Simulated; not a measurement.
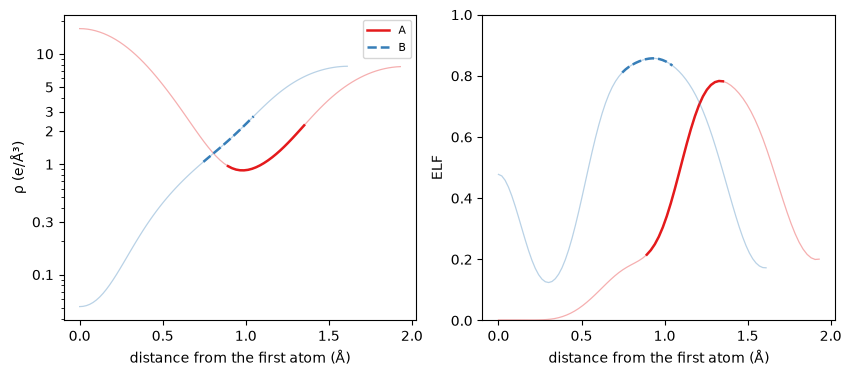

*Si$_{7}$SnO$_{16}$ (cell with a defect). Valence electron density and ELF along straight lines between neighbouring atoms. Thin, pale parts lie inside the atomic spheres.*

All numbers below come from DFT PBEsol, scalar-relativistic, plane waves, PAW.

The density is the valence pseudo-density of a PAW calculation; it isn't the true density close to the nuclei.

Q: Which curve belongs to which contact (Si–O and Sn–O)? The first atom named is at distance zero.

A: Curve A: Sn–O (1.93 Å): the density is about 0.88 e/Å³ at the midpoint; the ELF peaks at about 0.80 in the valence shell of O, 0.6 Å from its nucleus, and is about 0.25 at the midpoint: no shared electron pair shows on this line. Curve B: Si–O (1.61 Å): the density is about 1.3 e/Å³ at the midpoint; the ELF peaks at about 0.85 between the atoms: a short, strongly polar bond.

Run time: the PBEsol relaxation behind this (24 atoms in its input) took 7.9 s (wall time) on 8 threads of Arm Neoverse V2, with a peak memory of 0.53 GiB. The host was shared with other jobs. The program was a development build.
